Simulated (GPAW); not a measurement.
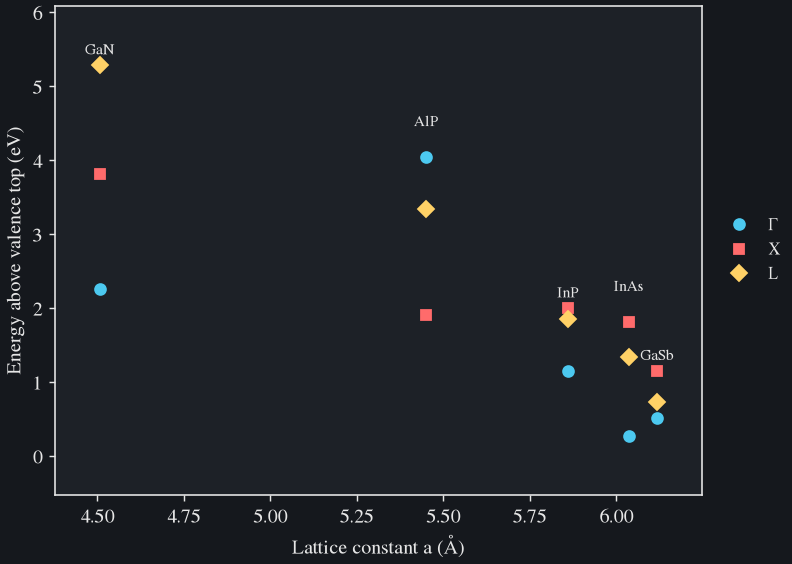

Lowest conduction level at each named k point, counted from the valence-band top at Γ, for five zincblende crystals against the lattice constant, each in its database cell. All by GPAW with r2SCAN, without spin-orbit coupling, no moments; potentials: GPAW PAW data sets (gpaw-data 1.2.1).

Question: Does the value at Γ follow the lattice constant?

Answer: No: there is no clear trend (correlation −0.57). More than one element changes from compound to compound, so size isn't the only cause. The lowest value is 0.27 eV (InAs) and the highest 4.05 eV (AlP).

Question: With the valence top at Γ, which of these have their lowest conduction level there too?

Answer: GaN, InP, InAs and GaSb (direct among these points); AlP has it at X.

```csv
compound,a (Å),k mesh,Γ (eV),X (eV),L (eV)
GaN,4.507,8×8×8,2.26,3.81,5.29
AlP,5.451,6×6×6,4.05,1.91,3.34
InP,5.861,8×8×8,1.14,2.00,1.85
InAs,6.036,8×8×8,0.27,1.82,1.33
GaSb,6.118,8×8×8,0.51,1.15,0.73
```

The PAW data sets were made with another functional. LDA, GGA and most meta-GGA functionals understate gaps. Spin-orbit coupling is left out, which matters for Sb, In and As. The usual form of GaN is wurtzite. GaN: the potentials hold the d shell of Ga in the core, which widens gaps. AlP: energy and the plain gap are those of the semilocal run; the hybrids' values are one shot on its orbitals and mesh. AlP: the k mesh is thin for exact exchange. The cells aren't all at rest for this functional, so they lie at different pressures.

Time and hardware: 5 timed runs behind this (inputs of 2 atoms) took 12 s to 4.8 min of wall time each (median 3.4 min), on one thread of various Arm Neoverse and Intel Xeon processors. For example: r2SCAN single point, 12 s; r2SCAN band structure (3 runs), 2.3 to 4.8 min each. This isn't a like-for-like benchmark. The hosts were shared, so the times are rough.
